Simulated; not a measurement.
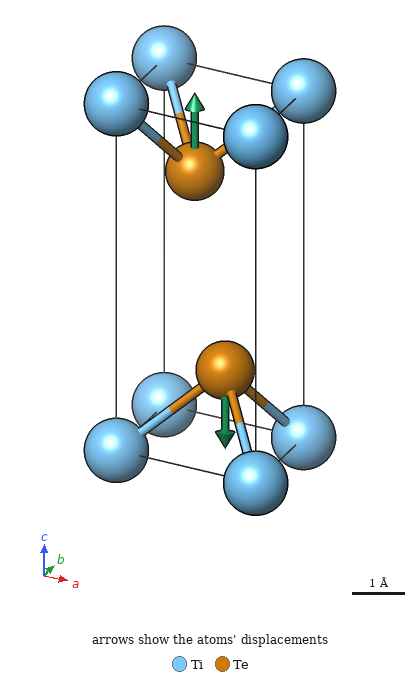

One vibrational mode of a crystal of TiTe$_{2}$ at the zone centre. Displacements are drawn as green arrows; their common scale and sign are arbitrary. A ball-and-stick model of the cell of the calculation, seen slightly off an axis.

Level of theory: DFT PBE, scalar-relativistic, plane waves, PAW. Set-up: plane-wave cutoff 420 eV; k-point mesh 12 × 12 × 8; occupations fermi dirac; smearing width 0.15 eV; no spin polarisation.

The frequencies depend somewhat on the k-mesh and the smearing.

Question: Give the symmetry, activity and frequency of this mode.

Answer: This is the A₁g mode at 16.7 meV, optical level 2 of 4, counted from below, Raman-active by symmetry. The Ti atoms stay at rest; all motion is along c; atoms of one kind move against one another, with no net shift of their sublattice.

Limits of the set-up: without a dispersion correction the spacing of layers or molecules that only dispersion holds together is unreliable.

Run time: the PBE phonon run behind this took 9.3 min of wall time on one thread of Intel Xeon Platinum 8259CL (Skylake/Cascade Lake), with a peak memory of 2.3 GiB. The host was shared, so the time is rough. The program was a development build.
